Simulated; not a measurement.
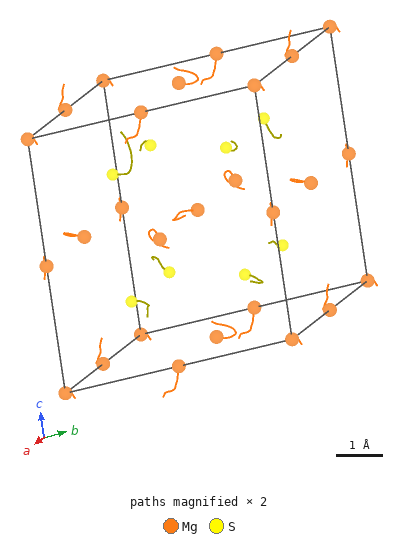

Molecular dynamics of a 16-atom cell of MgS (built on the measured structure type), 60 fs long. Lines trace each atom's path, in the colour of its element; spheres stand at the starting positions. The excursions are magnified 2 times. Seen slightly off an axis in the reduced simulation cell.

These are results of DFT, PBEsol, plane waves, PAW, not measurements. Run with plane-wave cutoff 420 eV; k-point mesh 2 × 2 × 2; Fermi-Dirac smearing 0.112 eV; Langevin thermostat (NVT); set temperature 1300 K; time step 1.5 fs.

**What do the traces tell about the motion?**

Root-mean-square distances from the starting positions over the second half, with the common drift of all atoms taken out: S 0.25 Å, Mg 0.22 Å. The run lasts only 60 fs, too short to tell vibration from diffusion.

Run time: the PBEsol dynamics run behind this (16 atoms in its input) took 2.4 min on 4 threads of Arm Neoverse N1. The host was shared, and the program was a development build.
